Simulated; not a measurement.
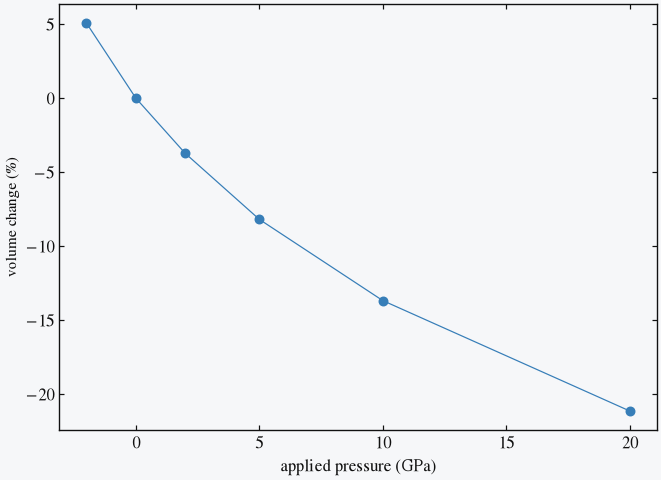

The plot gives the computed volume change against applied pressure for InP₃, space group R-3m (No. 166).

Starting cell:
```
CELL_PARAMETERS angstrom
3.76170 2.17180 3.39400
-3.76170 2.17180 3.39400
0.00000 -4.34360 3.39400
ATOMIC_POSITIONS crystal
In 0.27130 0.27130 0.27130
In 0.72870 0.72870 0.72870
P 0.79800 0.24290 0.79800
P 0.79800 0.79800 0.24290
P 0.24290 0.79800 0.79800
P 0.20200 0.75710 0.20200
P 0.75710 0.20200 0.20200
P 0.20200 0.20200 0.75710
```

Calculation: volume, enthalpy and cell of a crystal along a series of hydrostatic pressures at zero temperature, keeping its symmetry; changes are against the given cell; the k mesh follows the cell and the gap; plane waves with PAW datasets, Γ-centred k mesh; energies extrapolated to zero smearing. Level: PBE, no spin polarisation.

- wave cutoff: 420 eV
- occupations: Gaussian
- k mesh at zero pressure: 6×6×6
- smearing width at zero pressure: 0.1 eV

From this curve and the settings, what does the calculation give for the change of a and enthalpy change at the same points?

The change of a falls from 1.77 % at applied pressure −2 GPa to −7.82 % at 20 GPa. The enthalpy change rises from −0.27 eV/atom at applied pressure −2 GPa to 2.27 eV/atom at 20 GPa.

```tsv
applied pressure (GPa)	change of a (%)	enthalpy change (eV/atom)
-2	1.77	-0.27
0	0.00	0.00
2	-1.32	0.25
5	-2.94	0.62
10	-4.97	1.20
20	-7.82	2.27
```

Time and hardware: 6 timed runs behind this (inputs of 8 atoms) took 19 to 60 s of wall time each (median 55 s), on 2 threads of Intel Xeon 6975P-C (Granite Rapids) or Intel Xeon at 2.7 GHz. Of these: PBE cell relaxation, 19 s. Launch command of the longest: `dft run input.yaml --threads 2 --pin off --max-ram 5120MiB --backend cpu --events-out ev --progress --plain --runs-dir out`. The hosts were shared, so the times are rough. The program was a development build.
